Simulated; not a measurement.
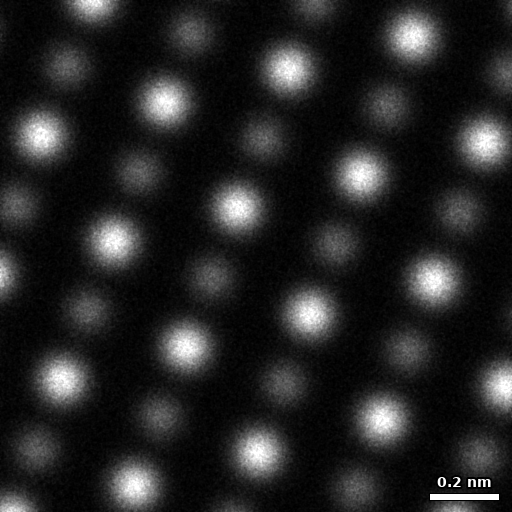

Z-contrast image of EuSe. The image is simulated as a sum over atoms of Z^1.7, blurred by a 1.05 Å probe (no channelling). The probe carries 15 % of its weight in a tail 2.5 times as wide. Shot noise was added.

### Give the net of the columns and its spacings.

The pattern repeats on a centred rectangular net of 4.4 × 6.2 Å.

### Which plane group does this projection have?

c2mm: perpendicular mirror lines on a centred net, with further twofold points between them.

### How many columns does the smallest repeating cell hold, and how many levels of brightness?

2 columns in the primitive cell of 13.5 Å², with 2 levels of brightness (about 100, 35 % of the brightest, counted from the darkest point).

The crystal is EuSe (Fm-3m, No. 225) seen along [110]. Model: the geometry given to an electronic-structure calculation, possibly off equilibrium.

Time and hardware: the run behind this (4 atoms in its input) took 22 s (wall time) on 2 threads (processor not recorded). The program was a development build.
